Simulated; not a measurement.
Consider BeAu.

Input file:

```
crystal:
  lattice:
    - [4.668, 0.0, 0.0]
    - [0.0, 4.668, 0.0]
    - [0.0, 0.0, 4.668]
  atoms:
    - { symbol: Be, position: [0.844, 0.844, 0.844] }
    - { symbol: Be, position: [0.656, 0.156, 0.344] }
    - { symbol: Be, position: [0.344, 0.656, 0.156] }
    - { symbol: Be, position: [0.156, 0.344, 0.656] }
    - { symbol: Au, position: [0.15, 0.15, 0.15] }
    - { symbol: Au, position: [0.35, 0.85, 0.65] }
    - { symbol: Au, position: [0.65, 0.35, 0.85] }
    - { symbol: Au, position: [0.85, 0.65, 0.35] }
kpoints:
  mp_grid:
    grid: [7, 7, 7]
hamiltonian:
  xc: pbesol
  pseudopotentials:
    kind: paw
scf:
  occupations:
    method: fermi_dirac
    width: 0.05
relax:
  max_steps: 60
  cell:
    stress_tol: 0.01
output:
  write_density: true
  volumetric_format: npy
  elf: true
```

Run with:

```sh
python vcrelax.py
```

Below, planes, directions and counts refer to the conventional cell (a = 4.66 Å, b = 4.66 Å, c = 4.66 Å, α = 90.00°, β = 90.00°, γ = 90.00°).

The fields are those of the relaxed geometry.

Space group P2₁3.

Method: DFT PBEsol, plane waves, PAW.

Question: What will maps of the valence pseudo-density and electron localisation function show?

Answer: Be–Au (2.49 Å): the density is about 0.42 e/Å³ at the midpoint; the ELF is about 0.40 at the midpoint.

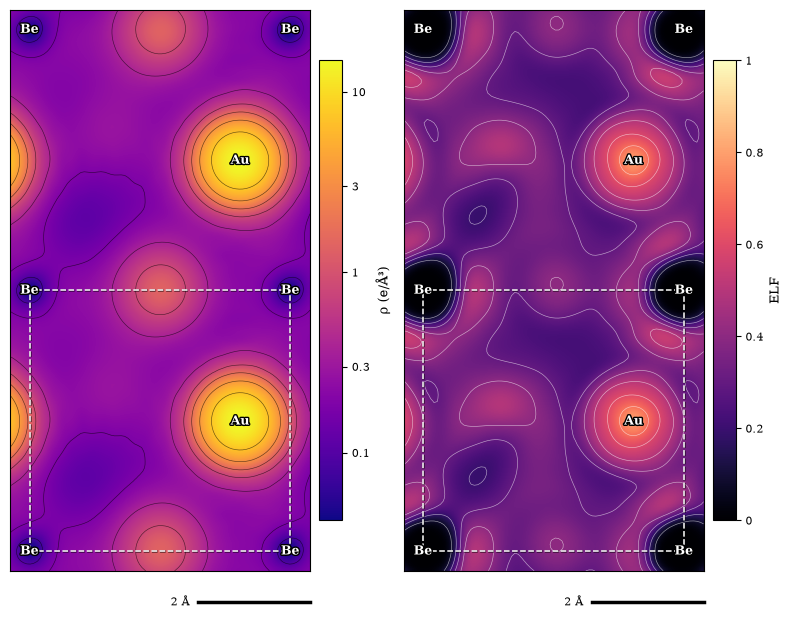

Computed valence pseudo-density and electron localisation function on the (100) plane of the conventional cell, in this order. Atoms just off the plane (Be, 0.9 Å away and Au, 0.9 Å away) can leave unmarked features too.

Core electrons are frozen (PAW), and the valence fields are smoothed inside the atomic spheres.

The run behind this (8 atoms in its input) took 56 s of wall time on one thread of Arm Neoverse V1. The host was shared, and the program was a development build.
